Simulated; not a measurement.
## Al$_{3}$Cu: one change and its effect

System: Al$_{3}$Cu (4 atoms in the cell).
Method of run A: DFT r2SCAN, scalar-relativistic, plane waves, PAW, no spin polarisation.

The structure derives from a Materials Project entry. Text and figures count atoms from 1; the logs count them from 0 in places.

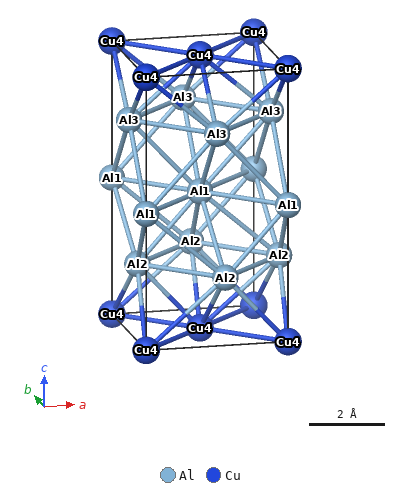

The input geometry (ball-and-stick view of the cell 2 times as large as that of the calculation, set on its symmetry axes, seen slightly off an axis; atoms are numbered from 1 in the order of the input). An atom can appear more than once, as a periodic image. Near neighbours in the periodic cell (some may lie outside the picture): Al has 12 Al at 2.58 to 2.90 Å; Al has 8 Al at 2.58 to 2.90 Å and 4 Cu at 2.56 to 2.89 Å; Cu has 8 Al at 2.56 to 2.89 Å and 4 Cu at 2.77 Å.

### Input file, run A
```yaml
crystal:
  lattice:
    - [2.7737808638, 0.0, 0.0]
    - [0.0, 2.7737808638, 0.0]
    - [0.0, 0.0, 7.5918631133]
  atoms:
    - { symbol: Al, position: [0.0, 0.0, 0.5] }
    - { symbol: Al, position: [0.5579329363, 0.5579329363, 0.2484397261] }
    - { symbol: Al, position: [0.5, 0.5, 0.7773569994] }
    - { symbol: Cu, position: [0.0, 0.0, 0.0] }
basis:
  ecutwfc: 500
kpoints:
  mp_grid: { grid: [18, 18, 6] }
hamiltonian:
  xc: r2scan
scf:
  occupations: { method: gaussian, width: 0.15 }
output:
  forces: true
  stress: true
  eigenvalues: true
```

Command:
```bash
dft run input.yaml --threads 1 --pin off --max-ram 2560MiB --backend cpu --events-out ev --progress --plain --runs-dir out
```

Hardware: 1 thread of AMD EPYC (Zen 5), 32 GiB of memory available, shared host.

### Output, shortened to warnings, some set-up lines, iterations and results (run A)
```
Basis set: ecut = 500 eV, 1475 PW (Γ), exchange–correlation on 96×96×240 points (64 copies of the dense FFT grid, shifted against one another)
Symmetry: 2 space group operations
k-points: 524 of 1944 (time reversal used)
Initial density: superposition of atomic densities (neutral atoms: chi_scale 0, normalization atom), corrected by the library's trained network
[...]
SCF iter   1: F=—  HF=-8252.692412 eV  |F-HF|=—  |Δ(HF+E_count)|=         —  Δρ=2.33e-2  dr2=3.22e-1  dr2_τ=1.67e-2  ethr=1.77e-3  ⟨swp⟩=5.9  Hψ=50465  notcnv=0
SCF iter   2: F=—  HF=-8252.715295 eV  |F-HF|=—  |Δ(HF+E_count)|=   2.29e-2  Δρ=1.95e-2  dr2=1.19e-1  dr2_τ=1.20e-3  ethr=1.15e-3  ⟨swp⟩=2.0  Hψ=19605  notcnv=0  defer=93
SCF iter   3: F=—  HF=-8252.682021 eV  |F-HF|=—  |Δ(HF+E_count)|=   3.33e-2  Δρ=5.40e-3  dr2=3.78e-2  dr2_τ=4.97e-5  ethr=4.24e-4  ⟨swp⟩=2.0  Hψ=15451  notcnv=0  defer=93
SCF iter   4: F=—  HF=-8252.676955 eV  |F-HF|=—  |Δ(HF+E_count)|=   5.07e-3  Δρ=1.59e-3  dr2=2.01e-3  dr2_τ=1.14e-5  ethr=1.35e-4  ⟨swp⟩=1.0  Hψ=13621  notcnv=0  defer=91
SCF iter   5: F=—  HF=-8252.677117 eV  |F-HF|=—  |Δ(HF+E_count)|=   1.62e-4  Δρ=8.51e-4  dr2=1.08e-3  dr2_τ=2.97e-6  ethr=7.19e-6  ⟨swp⟩=2.1  Hψ=12407  notcnv=0  defer=91
SCF iter   6: F=—  HF=-8252.676969 eV  |F-HF|=—  |Δ(HF+E_count)|=   1.47e-4  Δρ=3.38e-4  dr2=7.72e-5  dr2_τ=1.90e-7  ethr=3.85e-6  ⟨swp⟩=1.4  Hψ=9712  notcnv=0  defer=91
SCF iter   7: F=—  HF=-8252.676968 eV  |F-HF|=—  |Δ(HF+E_count)|=   1.67e-6  Δρ=6.70e-5  dr2=2.53e-6  dr2_τ=1.41e-8  ethr=2.76e-7  ⟨swp⟩=1.7  Hψ=10419  notcnv=0  defer=91
SCF iter   8: F=—  HF=-8252.676967 eV  |F-HF|=—  |Δ(HF+E_count)|=   2.08e-7  Δρ=1.93e-5  dr2=1.83e-7  dr2_τ=6.32e-10  ethr=9.04e-9  ⟨swp⟩=2.3  Hψ=13542  notcnv=0  defer=91
SCF iter   9: F=-8252.676967 eV  HF=-8252.676967 eV  |F-HF|=2.34e-9  |Δ(HF+E_count)|=   8.04e-9  Δρ=3.53e-6  dr2=7.60e-9  dr2_τ=1.28e-11  ethr=3.57e-10  ⟨swp⟩=4.9  Hψ=33519  …
SCF 1 converged in 9 iterations: F = -8252.676967 eV  dr2 = 7.60e-9
SCF converged after 9 iterations
Free energy (F): -8252.676967 eV
Harris-Foulkes:  -8252.676967 eV  (|F-HF|=2.34e-9)
Internal energy: -8252.664143 eV  (E = F + TS)
E sigma→0 (E₀):  -8252.670555 eV
Entropy (-TS):   -0.012825 eV (-3.206 meV/atom)
Fermi energy:    10.280416 eV
--- Per-component energies (eV) ---
  E_band       = -473.001719
  E_kinetic    = 371.053051
  E_local      = -7448.794161  (includes V_loc(G=0)·N_el)
  E_nonlocal   = 421.827661
  E_hartree    = 3444.066800
  E_xc         = -195.254179
  E_vxc        = -220.400739  (∫ρ·V_xc dr)
  E_paw        = -3095.634732  (= ΣΔE_a)
  E_vpaw       = -497.851030  (= ΣTr[D̂ρ^β])
  E_aug_tail   = 0.000145  (compensation charges beyond the density's cutoff)
  E_vtau       = 13.024549  (kinetic-family band-sum trace: ∫τ·v_τ [+ j·A + Jᵃ·Aᵃ] dr)
  E_ewald      = -1749.447296
  E_core_change = -0.481432  (= ΣΔE_core)
  E_smearing   = -0.012825  (= −TS)
  E_closure    = 0.000000  (closes the sum)
  Σ components = -8252.676967   (vs F -8252.676967, Δ=0.00e0)
--- Forces (eV/Å), atoms counted from 1 ---
  atom   1  Al     0.30698112     0.30698112     0.78044288
  atom   2  Al    -0.47397072    -0.47397072    -1.20379175
  atom   3  Al     0.00559513     0.00559513     0.08533539
  atom   4  Cu     0.16139186     0.16139186     0.33800972
  max |Σ_I F_I| component: 3.76e-6 eV/Å
--- Stress (GPa, compression-positive) ---
       -0.084781       0.665537       0.511853
        0.665537      -0.084781       0.511853
        0.511852       0.511852       1.983760
  P = ⅓ Tr σ = 0.6047 GPa (6.047 kbar)
```

The input of run B differs as follows (lines with − go, lines with + come):
```diff
-    - { symbol: Al, position: [0.5579329363, 0.5579329363, 0.2484397261] }
+    - { symbol: Al, position: [0.4768268255, 0.4768268255, 0.2123243104] }
```

How does run B compare with run A?

With the same functional and potentials, run B lies 36.5 meV per atom lower. The largest force goes from 1.378 to 0.626 eV/Å. The number of SCF iterations is the same.

### Output, shortened to warnings, some set-up lines, iterations and results (run B)
```
Basis set: ecut = 500 eV, 1475 PW (Γ), exchange–correlation on 96×96×240 points (64 copies of the dense FFT grid, shifted against one another)
Symmetry: 2 space group operations
k-points: 524 of 1944 (time reversal used)
Initial density: superposition of atomic densities (neutral atoms: chi_scale 0, normalization atom), corrected by the library's trained network
[...]
SCF iter   1: F=—  HF=-8252.826132 eV  |F-HF|=—  |Δ(HF+E_count)|=         —  Δρ=2.11e-2  dr2=2.35e-1  dr2_τ=1.57e-2  ethr=1.77e-3  ⟨swp⟩=6.0  Hψ=50359  notcnv=0
SCF iter   2: F=—  HF=-8252.852212 eV  |F-HF|=—  |Δ(HF+E_count)|=   2.61e-2  Δρ=1.69e-2  dr2=8.82e-2  dr2_τ=9.69e-4  ethr=8.38e-4  ⟨swp⟩=2.0  Hψ=19763  notcnv=0  defer=120
SCF iter   3: F=—  HF=-8252.826235 eV  |F-HF|=—  |Δ(HF+E_count)|=   2.60e-2  Δρ=4.77e-3  dr2=2.32e-2  dr2_τ=4.17e-5  ethr=3.15e-4  ⟨swp⟩=2.0  Hψ=15564  notcnv=0  defer=120
SCF iter   4: F=—  HF=-8252.822762 eV  |F-HF|=—  |Δ(HF+E_count)|=   3.47e-3  Δρ=1.39e-3  dr2=1.11e-3  dr2_τ=9.32e-6  ethr=8.30e-5  ⟨swp⟩=1.0  Hψ=13617  notcnv=0  defer=119
SCF iter   5: F=—  HF=-8252.822877 eV  |F-HF|=—  |Δ(HF+E_count)|=   1.15e-4  Δρ=6.31e-4  dr2=5.05e-4  dr2_τ=1.34e-6  ethr=3.96e-6  ⟨swp⟩=2.1  Hψ=12717  notcnv=0  defer=119
SCF iter   6: F=—  HF=-8252.822798 eV  |F-HF|=—  |Δ(HF+E_count)|=   7.93e-5  Δρ=2.45e-4  dr2=3.83e-5  dr2_τ=1.04e-7  ethr=1.80e-6  ⟨swp⟩=1.3  Hψ=9614  notcnv=0  defer=119
SCF iter   7: F=—  HF=-8252.822800 eV  |F-HF|=—  |Δ(HF+E_count)|=   2.20e-6  Δρ=4.63e-5  dr2=1.12e-6  dr2_τ=5.56e-9  ethr=1.37e-7  ⟨swp⟩=1.8  Hψ=10923  notcnv=0  defer=119
SCF iter   8: F=—  HF=-8252.822800 eV  |F-HF|=—  |Δ(HF+E_count)|=   7.15e-9  Δρ=1.79e-5  dr2=1.66e-7  dr2_τ=5.31e-10  ethr=3.99e-9  ⟨swp⟩=2.3  Hψ=13986  notcnv=0  defer=119
SCF iter   9: F=-8252.822800 eV  HF=-8252.822800 eV  |F-HF|=2.45e-9  |Δ(HF+E_count)|=   4.28e-9  Δρ=3.54e-6  dr2=7.42e-9  dr2_τ=1.81e-11  ethr=3.57e-10  ⟨swp⟩=5.0  Hψ=32911  …
SCF 1 converged in 9 iterations: F = -8252.822800 eV  dr2 = 7.42e-9
SCF converged after 9 iterations
Free energy (F): -8252.822800 eV
Harris-Foulkes:  -8252.822800 eV  (|F-HF|=2.45e-9)
Internal energy: -8252.810205 eV  (E = F + TS)
E sigma→0 (E₀):  -8252.816502 eV
Entropy (-TS):   -0.012595 eV (-3.149 meV/atom)
Fermi energy:    10.338169 eV
--- Per-component energies (eV) ---
  E_band       = -478.082615
  E_kinetic    = 370.970758
  E_local      = -7597.088474  (includes V_loc(G=0)·N_el)
  E_nonlocal   = 419.969826
  E_hartree    = 3515.442626
  E_xc         = -195.646213
  E_vxc        = -221.168993  (∫ρ·V_xc dr)
  E_paw        = -3093.943166  (= ΣΔE_a)
  E_vpaw       = -494.829404  (= ΣTr[D̂ρ^β])
  E_aug_tail   = 0.000145  (compensation charges beyond the density's cutoff)
  E_vtau       = 13.170541  (kinetic-family band-sum trace: ∫τ·v_τ [+ j·A + Jᵃ·Aᵃ] dr)
  E_ewald      = -1672.034274
  E_core_change = -0.481432  (= ΣΔE_core)
  E_smearing   = -0.012595  (= −TS)
  E_closure    = -0.000000  (closes the sum)
  Σ components = -8252.822800   (vs F -8252.822800, Δ=0.00e0)
--- Forces (eV/Å), atoms counted from 1 ---
  atom   1  Al    -0.03998624    -0.03998624    -0.15179108
  atom   2  Al     0.21723152     0.21723152     0.54589451
  atom   3  Al    -0.00837618    -0.00837618    -0.11271189
  atom   4  Cu    -0.16886672    -0.16886672    -0.28138610
  max |Σ_I F_I| component: 5.45e-6 eV/Å
--- Stress (GPa, compression-positive) ---
        0.906393       0.129267       0.572433
        0.129267       0.906393       0.572433
        0.572434       0.572434       0.379230
  P = ⅓ Tr σ = 0.7307 GPa (7.307 kbar)
```

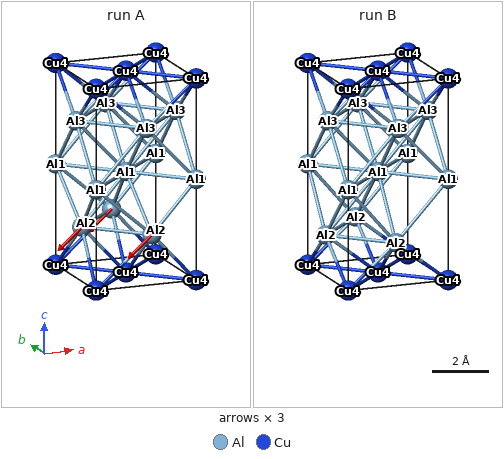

The two input geometries at one scale (ball-and-stick view of the cell 2 times as large as that of the calculation, set on its symmetry axes, seen slightly off an axis). The red arrows on the first give the shifts of the atoms relative to the cell, magnified 3 times. The largest move is that of Al2, 0.42 Å. Cu stays in place. The cell stays as it was. Among the contacts that change: Al2–Cu4 2.889 → 2.469 Å, Al1–Al2 2.580 → 2.997 Å.

### The two runs side by side

```tsv
quantity	run A	run B
outcome	converged	converged
free energy per atom (eV)	−2063.1692	−2063.2057
energy per atom, smearing taken to zero (eV)	−2063.1676	−2063.2041
gap on the mesh (eV)	0.00	0.00
pressure (GPa)	0.60	0.73
largest force (eV/Å)	1.378	0.626
SCF iterations	9	9
irreducible k-points	524	524
plane waves at Γ	1475	1475
wall time (shared host)	36 s	34 s
```
